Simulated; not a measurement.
# Geometry relaxation of Cl (part 3 of 3)

Cl (Cmce, 4 atoms in the cell); DFT PBEsol, scalar-relativistic, plane waves, PAW, no spin polarisation; cutoff 420 eV, 8×8×4 k-mesh, Gaussian smearing of 0.02 eV. The structure derives from an entry of the Crystallography Open Database.

Geometry of the input (Å; fractional positions):
```
3.1200  -2.2400  0.0000
3.1200  2.2400  0.0000
0.0000  0.0000  8.2600
Cl 0.1300  0.8700  0.1000
Cl 0.6300  0.3700  0.4000
Cl 0.8700  0.1300  0.9000
Cl 0.3700  0.6300  0.6000
```

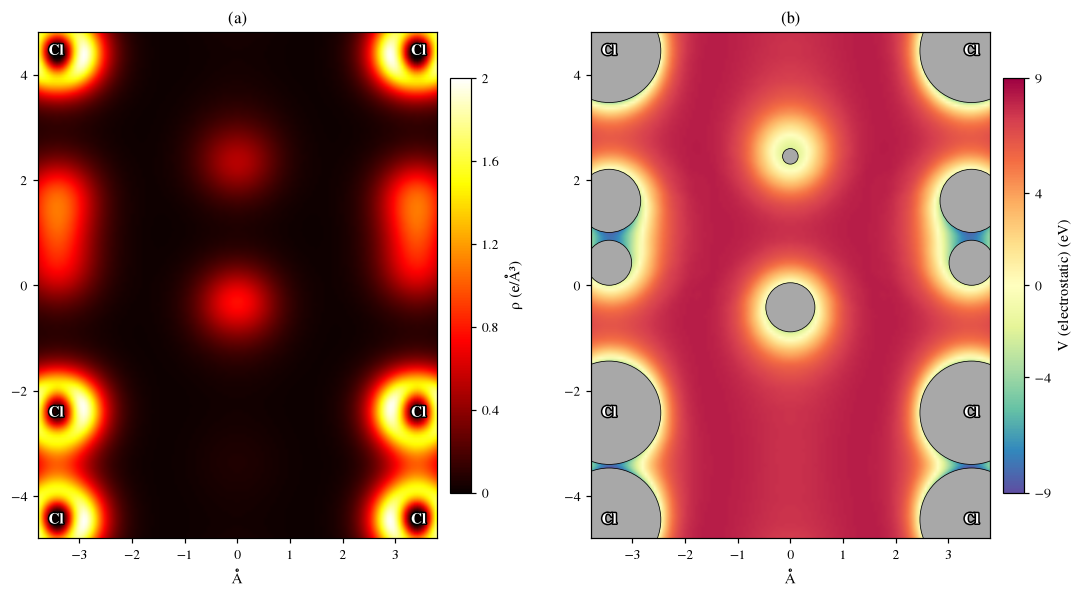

Fig. 1: (a) valence electron density; (b) electrostatic potential energy of an electron on the (011) plane of the conventional cell. Grey discs, where drawn, cover atomic cores. The section cuts through Cl sites. Cl–Cl (2.03 Å): the density is about 1 e/Å³ at the midpoint. Away from the nuclei the density in this plane falls to 0.01 e/Å³ at its lowest. Outside the cores the potential energy rises away from the atoms and is highest about 2.0 Å from the nearest atoms; outside the discs it spans about 16 eV, and its zero is arbitrary. The plotted fields are those of the smooth pseudo-waves, so they aren't physical inside the PAW spheres.

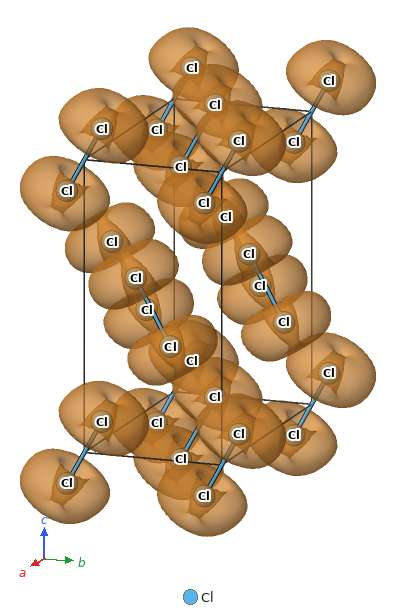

Fig. 2: Isosurface of the ELF at 0.75 (orange), seen slightly off an axis. Only the valence region is drawn (cores and ρ < 0.01 e/Å³ removed). Sticks mark near contacts. The outline is the cell set on symmetry axes. Values along some short contacts: Cl–Cl (2.03 Å): the ELF peaks at about 0.70 between the atoms, which marks a covalent bond.

Cost: a run of the PBEsol cell relaxation behind this (4 atoms in its input) took 90 s on one thread of Intel Xeon Platinum 8259CL (Skylake/Cascade Lake), with a peak memory of 0.45 GiB. Launch command: `dft run input.yaml --threads 1 --pin off --max-ram 2560MiB --backend cpu --events-out ev --progress --plain --runs-dir out`. The host was shared, so the time is rough. The program was a development build.
